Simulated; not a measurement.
TiCo

The calculation's input:

```
crystal:
  lattice:
    - [2.98611099, 0.0, 0.0]
    - [0.0, 2.98611099, 0.0]
    - [0.0, 0.0, 2.98611099]
  atoms:
    - { symbol: Co, position: [0.5, 0.5, 0.5] }
    - { symbol: Ti, position: [0.0, 0.0, 0.0] }
hamiltonian:
  xc: pbesol
  pseudopotentials: { kind: paw }
kpoints:
  mp_grid: { grid: [9, 9, 9] }
scf:
  occupations: { method: fermi_dirac, width: 0.05 }
output:
  forces: true
  stress: true
  eigenvalues: true
  write_density: true
  write_potential: true
  elf: true
  volumetric_format: npy
```

Launched as:

```sh
dft run input.yaml --threads 2 --pin off --max-ram 5632MiB --backend cpu --events-out ev --progress --plain --runs-dir out
```

Below, planes, directions and counts refer to the conventional cell (a = 2.99 Å, b = 2.99 Å, c = 2.99 Å, α = 90.00°, β = 90.00°, γ = 90.00°).

Space group Pm-3m; a cell that goes back to a database of computed crystals (as listed there, or changed since), not necessarily the ambient phase; computed pressure about −9 GPa in this cell.

Method: Kohn-Sham DFT of a periodic cell, PBEsol, built-in PAW.

What will maps of the valence pseudo-density and electron localisation function show?

Answer. Ti–Co (2.59 Å): the density is about 0.29 e/Å³ at the midpoint; the ELF is about 0.25 at the midpoint: no shared electron pair shows on this line.

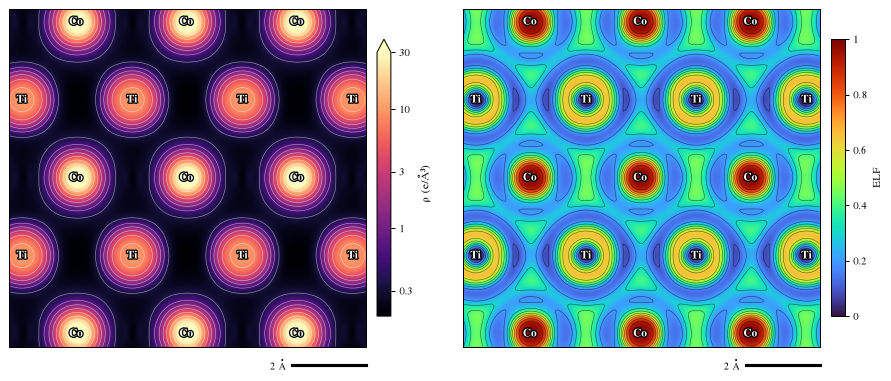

Computed valence pseudo-density and electron localisation function on the (101) plane of the conventional cell, in this order. 

The PBEsol single point behind this (2 atoms in its input) took 1 s (wall time) on 2 threads of Arm Neoverse V2, with a peak memory of 0.29 GiB. The host was shared with other jobs. The program was a development build.
